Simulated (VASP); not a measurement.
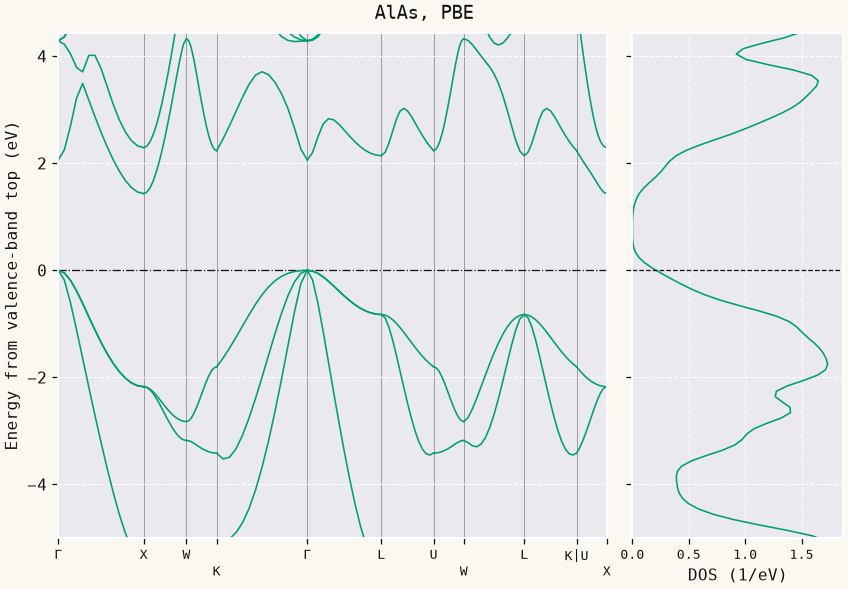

Band structure and density of states. Energies are counted from the top of the valence band. The DOS curve is built from the levels of the k mesh with Gaussians 0.55 eV wide, which also blur the band edges; ripples of that width can come from the mesh.

System: zincblende AlAs, space group F-43m (No. 216), 2 atoms in the primitive cell.

```
Al As
1.0
     0.00000    2.83040    2.83040
     2.83040    0.00000    2.83040
     2.83040    2.83040    0.00000
Al As
1 1
Direct
  0.00000 0.00000 0.00000
  0.25000 0.25000 0.25000
```

Computed with VASP 6.6.1: PBE, VASP PAW PBE potentials, release 64 (Al, As), no spin polarisation, no spin-orbit coupling, 8×8×8 k mesh, 520 eV cutoff, Gaussian smearing of 0.02 eV.

**Read off the fundamental gap and say whether it is direct.**

The material is gapped. The gap along this path is 1.43 eV and indirect, from the valence-band top at Γ to the conduction-band bottom at X; the smallest direct gap is 2.06 eV, at Γ.

**What are the direct gaps at Γ, K and L?**

The direct gaps are 2.06 eV at Γ, 4.04 eV at K and 2.97 eV at L.

**How much do the top valence band and the lowest conduction band disperse along the path?**

The top valence band spans 2.8 eV and the lowest conduction band 2.9 eV.

Spin-orbit coupling is left out, which matters for As. LDA, GGA and most meta-GGA functionals understate gaps. The cell was derived from a database entry in an earlier step, so it needn't be the measured one.

The PBE band structure behind this (2 atoms in its input) took 27 s (wall time) on one MPI rank of Intel Xeon 6975P-C (Granite Rapids). Command: `mpirun -np 1 vasp_std > vasp.out`. The host was shared with other jobs.
